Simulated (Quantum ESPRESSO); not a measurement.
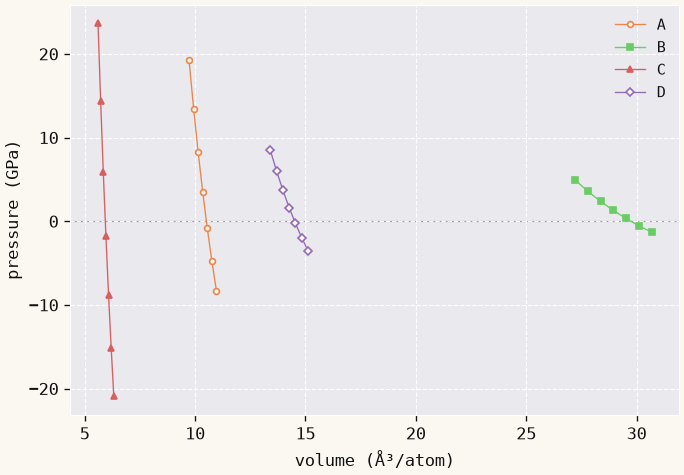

The figure shows the pressure against volume, with one curve for each compound, for BN, BeS, CdSe and SiC (all in space group F-43m (No. 216)). The labels are replaced by letters.

Calculation (Quantum ESPRESSO 7.5): plane-wave DFT, no spin polarisation; energies at scaled volumes of the given cell, shape and fractions fixed, counted from the fit's minimum, third-order Birch-Murnaghan fit. Level: PBE.

```tsv
setting	value
occupations	Fermi–Dirac
smearing width	0.05 eV
potentials	SSSP 1.3 efficiency PBE
```

**Which letter stands for which compound?**

A: SiC; B: CdSe; C: BN; D: BeS.

Cost: 4 timed runs behind this (PBE equation of state; inputs of 2 atoms) took 38 s to 6.9 min of wall time each, on one thread of various Arm Neoverse and Intel Xeon processors. The hosts were shared, so the times are rough.
